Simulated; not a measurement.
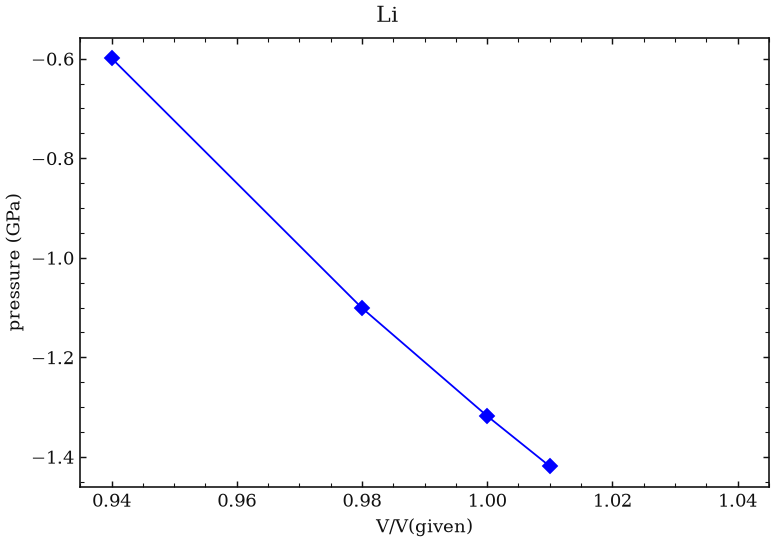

Plotted: pressure against V/V(given) for Li, space group R-3m (No. 166).

Cell as given: a = 7.797 Å, b = 7.797 Å, c = 7.797 Å, α = 22.94°, β = 22.94°, γ = 22.94°; 3 atoms.

Calculation: periodic Kohn-Sham DFT of a crystal at fixed atoms, scaled to the stated factor times the given cell; pressure positive in compression. Level: LDA.

- method: frozen-core PAW
- relativity: scalar
- k mesh: 12×12×12
- occupations: Fermi–Dirac
- smearing width: 0.08 eV
- wave cutoff: 420 eV
- PAW set: soft_2

V(given) is 21.06 Å³/atom.

The point at V/V(given) 1.04 is left out of the plot. What does the calculation give there?

| V/V(given) | pressure (GPa) |
| --- | --- |
| 1.04 | −1.696 |

Note: PAW files made with PBE; no gap: field gradients move with the k mesh; the volumes run don't bracket the minimum of the energy, so any equilibrium value is extrapolated; the atomic fractions, and in a volume scan the shape, are frozen while scaling, which makes layered, chain and framework solids too stiff.

Time and hardware: 5 timed runs behind this (inputs of 3 atoms) took 4.3 to 68 s of wall time each (median 4.8 s), on one thread of Arm Neoverse V2. The hosts were shared with other jobs. The program was a development build.
